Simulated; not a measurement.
Given this structure:

```
CELL_PARAMETERS angstrom
5.55140 0.00000 0.00000
0.00000 5.55140 0.00000
0.00000 0.00000 5.55140
ATOMIC_POSITIONS crystal
Ga 0.00000 0.00000 0.00000
As 0.25000 0.25000 0.25000
Ga 0.00000 0.50000 0.50000
As 0.25000 0.75000 0.75000
Ga 0.50000 0.00000 0.50000
As 0.75000 0.25000 0.75000
Ga 0.50000 0.50000 0.00000
As 0.75000 0.75000 0.25000
```

### What does this file describe?

Chemical formula GaAs. The symmetry is that of F-43m (No. 216), on a face-centred cubic lattice. Among the common structure types it is zinc blende (sphalerite type). With Z = 4, the cell contains 4 Ga, 4 As. The coordination shell of Ga holds four As in a tetrahedral arrangement at 2.40 Å. Each As atom has four Ga in a tetrahedral arrangement at 2.40 Å around it. The bonds build a three-dimensional framework.

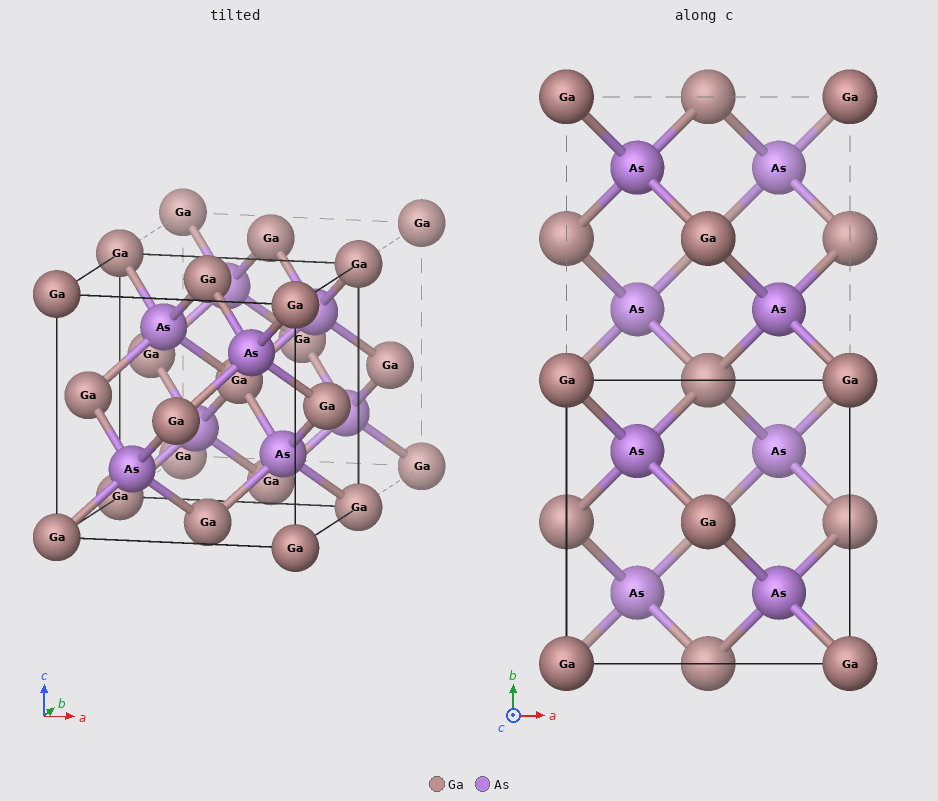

Ball-and-stick drawing of the structure, looking slightly off an axis and along the c axis. Shown are 1×2×1 repeats of the conventional unit cell, one of them outlined in solid lines.

The structure was taken from a structure as deposited in the Crystallography Open Database. The cell was then strained or its atoms displaced on purpose. It was run through an electronic-structure code as a DFT input.

Run time: the PBE phonon run behind this took 3.8 min on one thread of Intel Xeon at 2.7 GHz, with a peak memory of 1.5 GiB. The command was `dft run input.yaml --threads 1 --pin off --max-ram 3072MiB --backend cpu --events-out ev --progress --plain --runs-dir out`. The host was shared, so the time is rough. The program was a development build.
